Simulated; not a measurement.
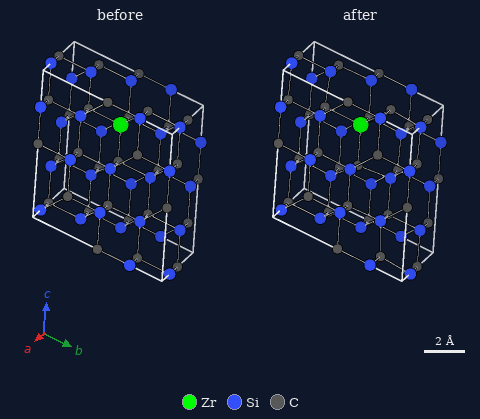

The structure of a defect cell of composition ZrSi₁₅C₁₆ before (left) and after (right) a relaxation, at one scale.

The picture is a ball-and-stick view of the cell of the calculation (origin shifted), seen slightly off an axis.

Computed with DFT PBEsol, scalar-relativistic, plane waves, PAW. (plane-wave cutoff 420 eV; k-point mesh 2 × 2 × 2; occupations gaussian; smearing width 0.02 eV; mesh shifted by (0.5, 0.5, 0.5); no spin polarisation; atoms relaxed in a fixed cell; force threshold 0.03 eV/Å; at most 40 steps)

Describe what moved and what it gained.

Answer. The largest moves, 0.21 Å, are those of C atoms. Largest moves by element: C 0.21 Å, Si 0.04 Å. Zr stays in place. The cell stays as it was. Near-neighbour distances that change, for instance: C–Zr 1.887 → 2.097 Å, C–Si 1.887 → 1.850 Å, C–Si 1.887 → 1.874 Å. Bond angles that change, for instance: C–Si–C 109.5° → 104.1°, Zr–C–Si 109.5° → 104.2°, Si–C–Si 109.5° → 114.2°. After 3 accepted moves (4 points after the start) the energy has fallen by 2.697 eV per cell of the calculation. The largest force component goes from 4.1 to 0.015 eV/Å. 1 step only repeated the SCF at the same geometry.

Limits of the set-up: the periodic images lie only 7.5 Å apart, so the values are limited by the cell's size.

Time and hardware: the PBEsol relaxation behind this (32 atoms in its input) needed 10 s (wall time) on 8 threads of Arm Neoverse V1, with a peak memory of 0.71 GiB. Launch command: `dft run input.yaml --threads 8 --pin off --max-ram 16384MiB --backend cpu --events-out ev --progress --plain --runs-dir out`. The host was shared with other jobs. The program was a development build.
